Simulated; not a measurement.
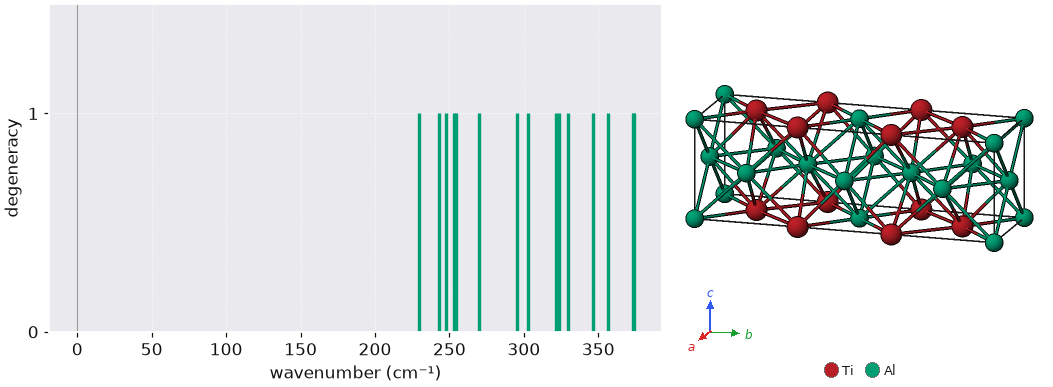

The plot gives the computed zone-centre optical phonon frequencies (the three acoustic modes are left out) for TiAl₂, space group Cmmm (No. 65). The conventional cell is drawn beside the plot.

Starting cell:
```
Ti Al
1.0
     1.92226   -5.93899    0.00000
     1.92226    5.93899    0.00000
     0.00000    0.00000    3.89947
Ti Al
2 4
Direct
  0.65627 0.34373 0.00000
  0.34373 0.65627 0.00000
  0.00000 0.00000 0.00000
  0.82727 0.17273 0.50000
  0.17273 0.82727 0.50000
  0.50000 0.50000 0.50000
```

Method: harmonic phonon frequencies at the zone centre with atoms at rest in the given cell, without the long-range term of polar modes, the three translations left out, imaginary frequencies are negative; plane waves with PAW datasets, Γ-centred k mesh. Level: LDA, no spin polarisation.

wave cutoff 420 eV; k mesh 10×10×10; occupations Fermi–Dirac; smearing width 0.15 eV; volume relative to the relaxed cell 0.98; phonon method linear response.

This calculation gives: highest mode 374.0 cm⁻¹ and lowest optical mode 229.6 cm⁻¹.

Now the cell is compressed by 2.5 % in volume, to 14.46 Å³/atom. Predict the effect.

The highest mode rises from 374.0 to 389.2 cm⁻¹ (+4.1 %) and the lowest optical mode rises from 229.6 to 237.8 cm⁻¹ (+3.6 %). The shift of the highest mode amounts to a Grüneisen parameter of 1.56.

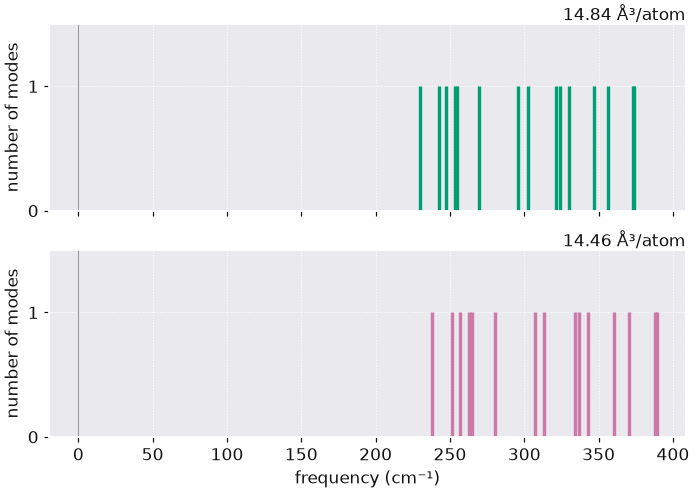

The two results together.

For both, limits of the calculation: metal sensitive to the k mesh.

Of two timed runs behind this (LDA phonon), the shorter took 2.6 min of wall time and the longer 2.7 min, on 2 threads of Intel Xeon 6975P-C (Granite Rapids). Launch command: `dft run input.yaml --threads 2 --pin off --max-ram 6144MiB --backend cpu --events-out ev --progress --plain --runs-dir out`. The hosts were shared, so the times are rough. The program was a development build.
